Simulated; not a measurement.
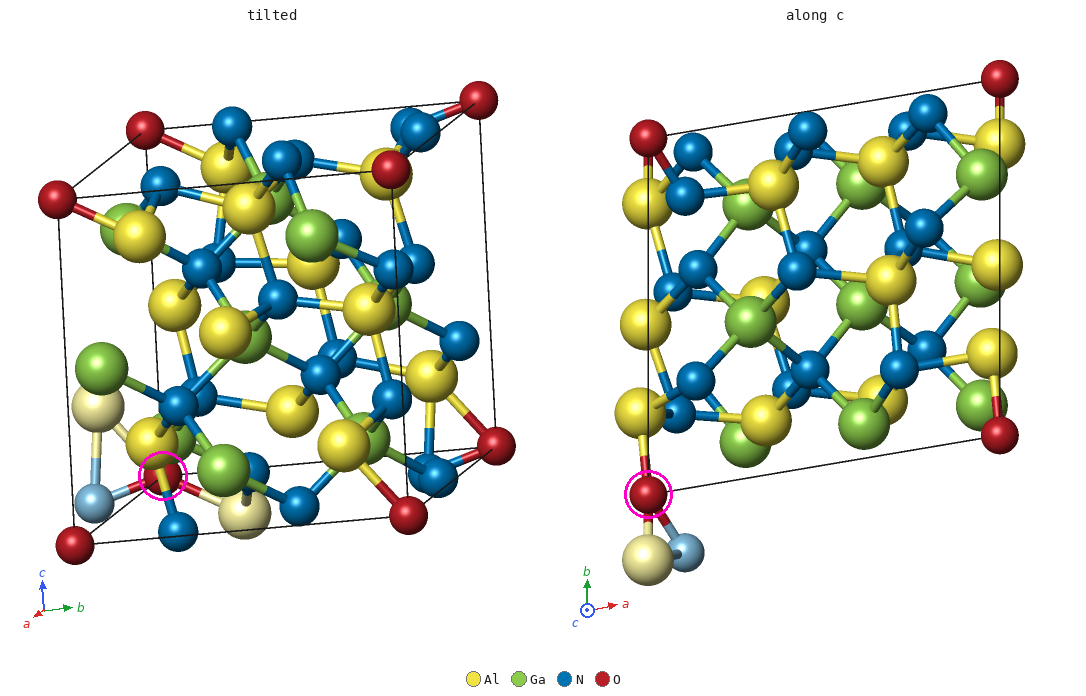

Ball-and-stick drawing of the structure, looking slightly off an axis and along the c axis. Thin lines show the simulation cell, with boundary atoms drawn in all their periodic places. The neighbours of the ringed atom that lie outside the box are added in fainter colours.

Bonds are drawn for Al–N up to 2.39 Å, Al–O up to 2.43 Å, Ga–N up to 2.46 Å, N–O up to 1.59 Å (cut-off distances).

The composition is Al₉Ga₉N₁₈O.

**What does the coordination shell of Ga look like?**

Each Ga has four N in a distorted tetrahedral arrangement. Some metal-metal contacts may not be counted.

**How far does the bonding extend?**

The bonds build a three-dimensional framework.

The initial geometry was a structure listed in the Materials Project, repeated into a supercell with a point defect put in. The atoms were relaxed in a fixed cell with DFT PBE, scalar-relativistic, plane waves, PAW.

Run time: the PBE relaxation behind this (37 atoms in its input) took 3.1 min (wall time) on 4 threads of Arm Neoverse V2, with a peak memory of 1.4 GiB. The host was shared with other jobs. The program was a development build.
